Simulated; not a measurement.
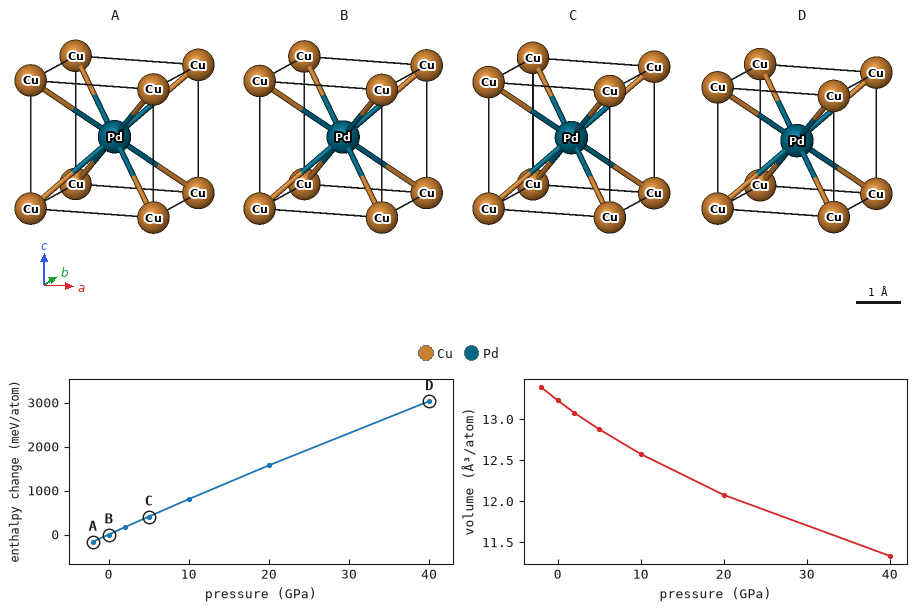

Members of a series of calculations on a crystal of CuPd (set up in Pm-3m), marked on the first curve. Style: ball-and-stick. Shown: the cell of the calculation, slightly off an axis.

Method: DFT r2SCAN, scalar-relativistic, plane waves, PAW. Set-up: plane-wave cutoff 500 eV; k-point mesh 14 × 14 × 14; occupations gaussian; smearing width 0.1 eV; no spin polarisation.

How does the crystal respond to pressure?

The structure is relaxed at several pressures. A (pressure −2.0 GPa): enthalpy change −166 meV/atom, volume 13.39 Å³ per atom. B (pressure 0.0 GPa): enthalpy change 0.0 meV/atom, volume 13.23 Å³ per atom. C (pressure 5.0 GPa): enthalpy change 407 meV/atom, volume 12.88 Å³ per atom. D (pressure 40.0 GPa): enthalpy change 3032 meV/atom, volume 11.34 Å³ per atom. The rest compares A with D. The drawn cell changes as follows: a = b = c 2.992 → 2.830 Å (−5.4 %); the volume changes by −15.3 %. Among the bonded contacts that change: Cu–Pd 2.591 → 2.451 Å.

Run times: 7 of the runs behind this (inputs of 2 atoms) took 30 to 54 s of wall time each (median 33 s), on one thread of Arm Neoverse N1 (where recorded). Among them: r2SCAN cell relaxation, 54 s. Some hosts were shared with other jobs. The program was a development build.
